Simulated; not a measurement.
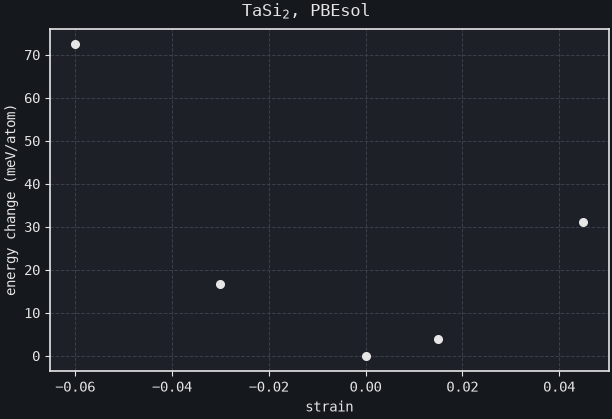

The figure shows the energy change against strain for TaSi₂, space group P6_422 (No. 181).

Structure:
```yaml
crystal:
  lattice:
    - [4.76099, 0.00000, 0.00000]
    - [-2.38050, 4.12314, 0.00000]
    - [0.00000, 0.00000, 6.55614]
  atoms:
    - { symbol: Ta, position: [0.50000, 0.00000, 0.00000] }
    - { symbol: Ta, position: [0.50000, 0.50000, 0.66667] }
    - { symbol: Ta, position: [0.00000, 0.50000, 0.33333] }
    - { symbol: Si, position: [0.15928, 0.31857, 0.00000] }
    - { symbol: Si, position: [0.84072, 0.15928, 0.66667] }
    - { symbol: Si, position: [0.68143, 0.84072, 0.33333] }
    - { symbol: Si, position: [0.84072, 0.68143, 0.00000] }
    - { symbol: Si, position: [0.15928, 0.84072, 0.66667] }
    - { symbol: Si, position: [0.31857, 0.15928, 0.33333] }
```

Computed with an electronic-structure code: homogeneous strain of a crystal along one Voigt pattern with engineering shear, fractional coordinates fixed, by plane-wave density functional theory with PAW datasets, free energies less that of the undisturbed cell; scalar-relativistic. Level: PBEsol, no spin polarisation.

- wave cutoff: 420 eV
- k mesh: 12×12×6
- occupations: Gaussian
- smearing width: 0.15 eV
- k shift: (0, 0, 0) (mesh steps)
- start: relaxed
- strain pattern: (1, 0, 0, 0, 0, 0) (xx yy zz yz xz xy with engineering shear)

> Does the undistorted structure sit at the bottom of the curve?

Yes: the energy rises on both sides of the starting structure, which is therefore a minimum along this path.

Run times: 5 of the runs behind this (PBEsol single point; inputs of 9 atoms) took 60 s to 3.2 min of wall time each (median 2.1 min), on 2 threads of AMD EPYC (Zen 3). Launch command: `dft run input.yaml --threads 2 --pin off --max-ram 5120MiB --backend cpu --events-out ev --progress --plain --runs-dir out`. The hosts were shared with other jobs. The program was a development build.
